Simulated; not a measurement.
# YS: 5 runs along one coordinate

System: YS (Fm-3m, 2 atoms in the cell).
Method: Kohn-Sham DFT of a periodic cell, PBE, built-in PAW, no spin polarisation.

The 5 runs differ only in the geometry, by an even scaling of the cell at fixed fractional positions. The structure derives from an entry of the Crystallography Open Database.

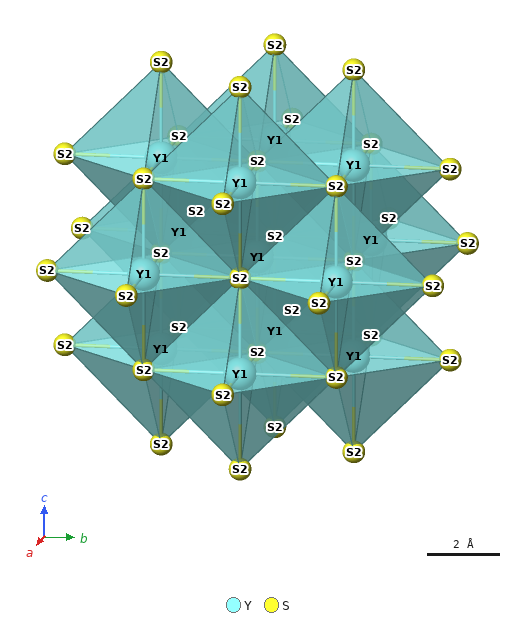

Figure 1. The structure of run 3 (polyhedral view of the cell 4 times as large as that of the calculation, set on its symmetry axes, seen slightly off an axis; polyhedra are completed across the faces of the cell; atoms are numbered from 1 in the order of the input).

### Input of run 3
```yaml
crystal:
  lattice:
    - [0.0, 2.74365, 2.74365]
    - [2.74365, 0.0, 2.74365]
    - [2.74365, 2.74365, 0.0]
  atoms:
    - { symbol: "Y", position: [0.5, 0.5, 0.5] }
    - { symbol: S, position: [0.0, 0.0, 0.0] }
hamiltonian:
  xc: pbe
  pseudopotentials: { kind: paw }
kpoints:
  mp_grid: { grid: [8, 8, 8] }
scf:
  occupations: { method: fermi_dirac, width: 0.05 }
output:
  forces: true
  stress: true
  eigenvalues: true
```

Command:
```bash
dft run input.yaml --threads 2 --pin off --max-ram 5120MiB --backend cpu --events-out ev --progress --plain --runs-dir out
```

Lattice vectors (Å) and fractional positions of run 3:
```
   0.000000    2.743650    2.743650
   2.743650    0.000000    2.743650
   2.743650    2.743650    0.000000
Y   0.500000  0.500000  0.500000
S   0.000000  0.000000  0.000000
```

Run 4 differs from it as follows:
```diff
-    - [0.0, 2.74365, 2.74365]
-    - [2.74365, 0.0, 2.74365]
-    - [2.74365, 2.74365, 0.0]
+    - [0.0, 2.7618203971, 2.7618203971]
+    - [2.7618203971, 0.0, 2.7618203971]
+    - [2.7618203971, 2.7618203971, 0.0]
```

### Results, with one run withheld

```csv
run,volume per atom (Å³),"free energy per atom, from the lowest run given (meV)",pressure (GPa)
1,19.414,47.45,9.71
2,19.827,25.97,7.00
3,20.653,2.23,2.37
4,21.066,?,?
5,21.479,0.00,−1.38
```

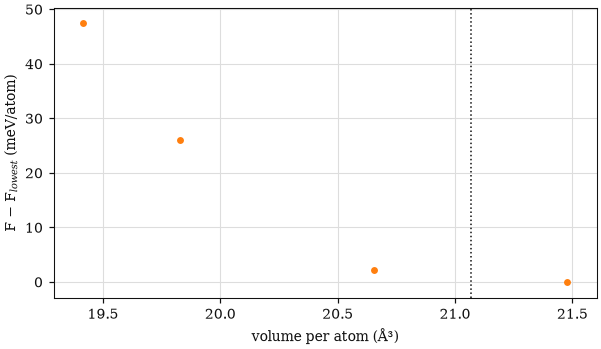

Figure 2. Free energy per atom of the runs given; the dotted line marks run 4.

Estimate the energy of run 4 from the others.

A quadratic polynomial in V^(−2/3) (the Birch–Murnaghan form), fitted to the 4 runs given, misses them by at most 0.03 meV per atom. With x = V^(−2/3) − 0.13430 Å⁻², it reads F = 9.0039 + 5871.4 x + 8.2509e+05 x² (meV per atom). At run 4 it gives −1.33 meV per atom, and the run itself gives −1.30. The slope of the fit gives a pressure −dF/dV of 0.40 GPa there, and the run prints 0.40 GPa. The fit has its minimum at 21.153 Å³ per atom, where V d²F/dV² gives 95 GPa: the bulk modulus at this level, since symmetry fixes the shape and the positions.

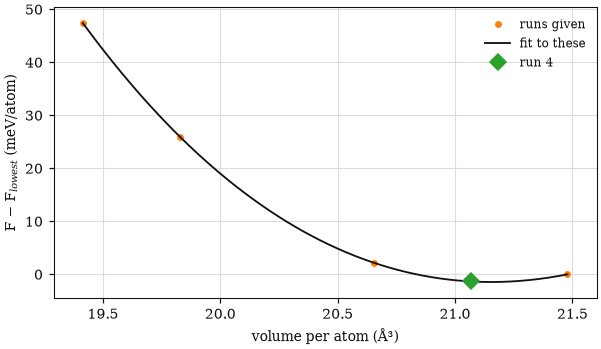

Figure 3. The fit and the withheld run.

### Output, shortened to warnings, some set-up lines, iterations and results (run 4)
```
Basis set: ecut = 420 eV, 869 PW (Γ), exchange–correlation on 54×54×54 points (8 copies of the dense FFT grid, shifted against one another)
Symmetry: 48 space group operations
k-points: 29 of 512
Initial density: superposition of atomic densities (neutral atoms: chi_scale 0, normalization atom), corrected by the library's trained network
[...]
SCF iter   1: F=—  HF=-4754.788633 eV  |F-HF|=—  |Δ(HF+E_count)|=         —  Δρ=8.61e-4  dr2=3.35e-4  ethr=1.77e-3  ⟨swp⟩=5.7  Hψ=2104  notcnv=0
SCF iter   2: F=—  HF=-4754.786539 eV  |F-HF|=—  |Δ(HF+E_count)|=   2.09e-3  Δρ=4.59e-4  dr2=1.17e-4  ethr=1.97e-6  ⟨swp⟩=2.3  Hψ=881  notcnv=0
SCF iter   3: F=—  HF=-4754.786546 eV  |F-HF|=—  |Δ(HF+E_count)|=   6.53e-6  Δρ=3.02e-4  dr2=4.55e-5  ethr=6.87e-7  ⟨swp⟩=1.0  Hψ=376  notcnv=0
SCF iter   4: F=—  HF=-4754.786568 eV  |F-HF|=—  |Δ(HF+E_count)|=   2.20e-5  Δρ=7.81e-5  dr2=1.31e-6  ethr=2.68e-7  ⟨swp⟩=2.0  Hψ=502  notcnv=0
SCF iter   5: F=—  HF=-4754.786572 eV  |F-HF|=—  |Δ(HF+E_count)|=   3.94e-6  Δρ=4.47e-5  dr2=1.28e-6  ethr=7.70e-9  ⟨swp⟩=2.0  Hψ=510  notcnv=0
SCF iter   6: F=—  HF=-4754.786571 eV  |F-HF|=—  |Δ(HF+E_count)|=   3.29e-7  Δρ=1.56e-5  dr2=1.77e-7  ethr=7.53e-9  ⟨swp⟩=2.2  Hψ=458  notcnv=0
SCF iter   7: F=-4754.786571 eV  HF=-4754.786571 eV  |F-HF|=1.87e-8  |Δ(HF+E_count)|=   4.82e-8  Δρ=5.67e-6  dr2=2.38e-8  ethr=5.88e-10  ⟨swp⟩=4.1  Hψ=1115  notcnv=0
SCF 1 converged in 7 iterations: F = -4754.786571 eV  dr2 = 2.38e-8
SCF converged after 7 iterations
Free energy (F): -4754.786571 eV
Harris-Foulkes:  -4754.786571 eV  (|F-HF|=1.87e-8)
Internal energy: -4754.777028 eV  (E = F + TS)
E sigma→0 (E₀):  -4754.781800 eV
Entropy (-TS):   -0.009543 eV (-4.772 meV/atom)
Fermi energy:    12.220863 eV
--- Per-component energies (eV) ---
  E_band       = -80.954404
  E_kinetic    = 416.322202
  E_local      = -621.900493  (includes V_loc(G=0)·N_el)
  E_nonlocal   = 77.770570
  E_hartree    = 197.566914
  E_xc         = -273.046176
  E_vxc        = -290.100495  (∫ρ·V_xc dr)
  E_paw        = -3425.736700  (= ΣΔE_a)
  E_vpaw       = -58.179757  (= ΣTr[D̂ρ^β])
  E_aug_tail   = 0.000004  (compensation charges beyond the density's cutoff)
  E_ewald      = -1125.753350
  E_smearing   = -0.009543  (= −TS)
  E_closure    = 0.000000  (closes the sum)
  Σ components = -4754.786571   (vs F -4754.786571, Δ=0.00e0)
--- Forces (eV/Å), atoms counted from 1 ---
  atom   1  Y      0.00000000    -0.00000000     0.00000000
  atom   2  S     -0.00000000     0.00000000     0.00000000
  max |Σ_I F_I| component: 1.75e-29 eV/Å
--- Stress (GPa, compression-positive) ---
        0.398791      -0.000000       0.000000
       -0.000000       0.398791      -0.000000
       -0.000000      -0.000000       0.398791
  P = ⅓ Tr σ = 0.3988 GPa (3.988 kbar)
```

Notes: The cell holds an odd number of electrons but the run has no spin polarisation.

Cost: 5 timed runs behind this (PBE single point; inputs of 2 atoms) needed 0.53 to 0.64 s of wall time each (median 0.55 s), on 2 threads of Arm Neoverse V2. The hosts were shared, so the times are rough. The program was a development build.
